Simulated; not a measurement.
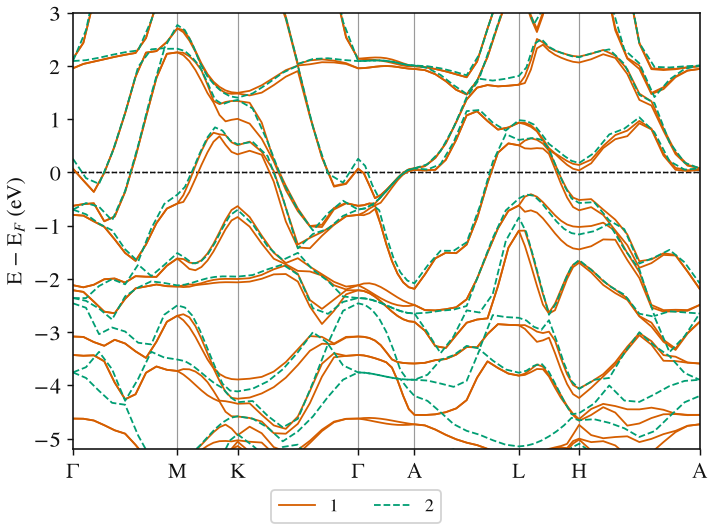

Band structures of MoPt, space group P-6m2, 2 atoms in the cell (a = 2.821 Å, c = 4.527 Å (hexagonal axes)), by two methods on the same cell. Each is counted from its own Fermi level.

### Which curve is which? The methods: PBEsol, PBEsol+SOC.

1 is PBEsol+SOC; 2 is PBEsol. PBEsol+SOC gives a metal and PBEsol gives a metal. Spin-orbit coupling splits levels that are degenerate without it.

Settings. PBEsol+SOC: all-electron LAPW, relativistic spinors, spin-orbit coupling, no magnetisation, 8×8×4 k mesh, Fermi-Dirac smearing of 0.05 eV. PBEsol: all-electron LAPW, no spin polarisation, no spin-orbit coupling, 11×11×6 k mesh, Fermi-Dirac smearing of 0.05 eV.

The cell is at −11 GPa in PBEsol and −11 GPa in PBEsol+SOC. The cell comes from a database of computed structures, and whether it is the stable form of this composition wasn't checked.

Of two timed runs behind this (inputs of 2 atoms), the shorter took 2 min of wall time and the longer 4 min, on one thread of Arm Neoverse V2 or Intel Xeon at 2.5 GHz (Skylake/Cascade Lake). The hosts were shared, so the times are rough. The program was a development build.
